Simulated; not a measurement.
Given this structure:

```
La Tl
1.0
     4.89498    0.00000    0.00000
     0.00000    4.89498    0.00000
     0.00000    0.00000    4.79900
La Tl
1 3
Direct
  0.00000 0.00000 0.00000
  0.00000 0.50000 0.50000
  0.50000 0.00000 0.50000
  0.50000 0.50000 0.00000
```

Question: Give a crystallographic description of this input.

Answer: Formula: LaTl$_{3}$. Strictly the space group is P4/mmm (No. 123, within 0.01 Å). It is a distorted form of a primitive cubic structure, space group Pm-3m (No. 221) within 0.25 Å: Cu₃Au (L1₂) type. It has 4 atoms to the cell (1 La, 3 Tl). Each La atom is coordinated by twelve Tl in a cuboctahedral arrangement at 3.43 to 3.46 Å. The Tl atoms are each bonded to eight Tl and four La in a cuboctahedral arrangement (3.43 to 3.46 Å to Tl, 3.43 to 3.46 Å to La). The bonds build a three-dimensional framework.

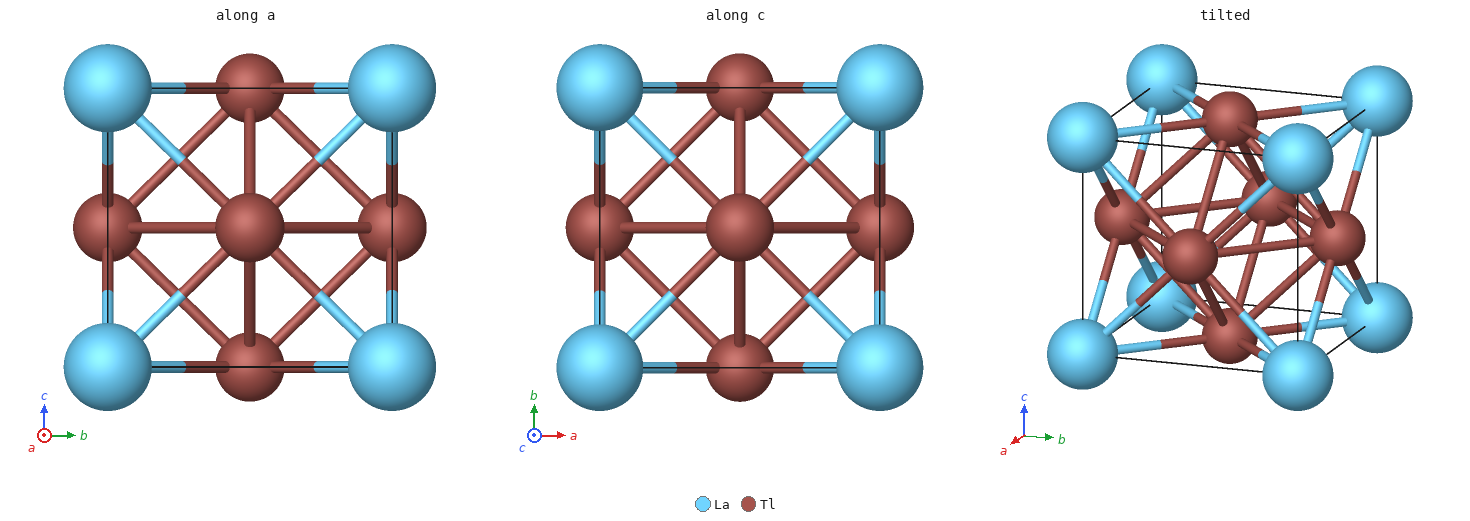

A ball-and-stick rendering, viewed along the a axis, along the c axis and slightly off an axis. The unit cell is drawn as a box. Colours: lanthanum blue, thallium brown.

The initial geometry was a structure as deposited in the Crystallography Open Database. The cell was then strained or its atoms displaced on purpose. It went into a calculation with the program.

Cost: the run behind this (4 atoms in its input) took 34 s of wall time on one thread of AMD EPYC 7R43 (Zen 3), with a peak memory of 0.96 GiB. The command was `dft run input.yaml --threads 1 --pin off --max-ram 4096MiB --backend cpu --events-out ev --progress --plain --runs-dir out`. The host was shared, so the time is rough. The program was a development build.
